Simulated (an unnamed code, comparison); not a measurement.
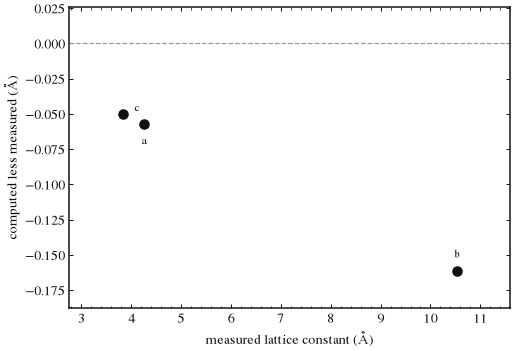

The plot gives the computed comparison of calculated and measured values of the lattice constant for YSi (orthorhombic Cmcm), space group Cmcm (No. 63). The deviations are plotted against the measured values.

Method: density functional and related methods for the ideal system with static nuclei, beside a published experiment (unnamed code).

- measurement temperature: 300 K
- method: LDA
- wave cutoff: 420 eV
- k mesh: 10x10x12

The measurement: powder XRD, Rietveld; powder.

Q: How well does the calculation follow the measurement?

A: The mean deviation, computed less measured, is −0.09 Å and the mean absolute deviation 0.09 Å; every computed value is too low.

Q: Which value is missed most?

A: The largest miss is that of b: 10.37 computed against 10.53 Å measured.

Notes kept with the whole set of runs made for this paper; some concern runs or levels that aren't shown here:
- Plain PBE (with or without D3, U or spin-orbit coupling) is not among the levels shown.
- r2SCAN is not among the levels shown.

The computed values:

```json
{"value": "a", "computed lattice constant (Å)": "4.20", "measured": "4.26"}
{"value": "b", "computed lattice constant (Å)": "10.37", "measured": "10.53"}
{"value": "c", "computed lattice constant (Å)": "3.78", "measured": "3.83"}
```

Cost: 4 of the runs behind this (unnamed code; inputs of 4 atoms) took 9.5 s to 5.5 min of wall time each, on 2 threads of Intel Xeon at 2.5 GHz (Skylake/Cascade Lake). Among them: LDA single point, 9.5 s; LDA cell relaxation, 5.5 min. Each time covers all that its run computed. The hosts were shared, and the unnamed code was a development build.
